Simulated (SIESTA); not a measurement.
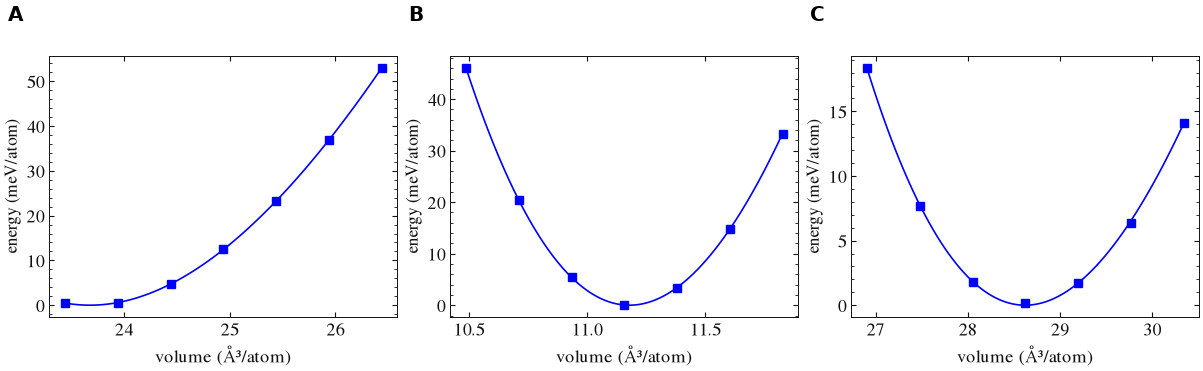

Each panel shows the energy against volume for one of these solids: GaSb, F-43m (No. 216); NbC, Fm-3m (No. 225); ZnCdSeS, P3m1 (No. 156).

Method: DFT in numerical atomic orbitals with pseudopotentials, no spin polarisation; energies at scaled volumes of the given cell, shape and fractions fixed, counted from the fit's minimum, third-order Birch-Murnaghan fit (SIESTA 5.4.2). Level: PBEsol.

**Which panel belongs to which solid?**

A is ZnCdSeS (energy from 0.50 meV/atom to 52.94 meV/atom, V0 23.68 Å³/atom, B0 65.4 GPa); B is NbC (energy from 0.05 meV/atom to 46.05 meV/atom, V0 11.18 Å³/atom, B0 312 GPa); C is GaSb (energy from 0.20 meV/atom to 18.36 meV/atom, V0 28.62 Å³/atom, B0 49.7 GPa).

For GaSb, limits of the calculation: mulliken charges of long orbitals.

For NbC, limits of the calculation: mulliken charges of long orbitals.

For ZnCdSeS, limits of the calculation: mulliken charges of long orbitals; short basis over semicore shells; valence orbitals made in semicore potential; the atomic fractions, and in a volume scan the shape, are frozen while scaling, which makes layered, chain and framework solids too stiff.

Cost: 3 timed runs behind this (PBEsol equation of state; inputs of 2 to 4 atoms) took 8.1 to 17 min of wall time each, on one thread of various Arm Neoverse and Intel Xeon processors. The hosts were shared with other jobs, which can slow a run.
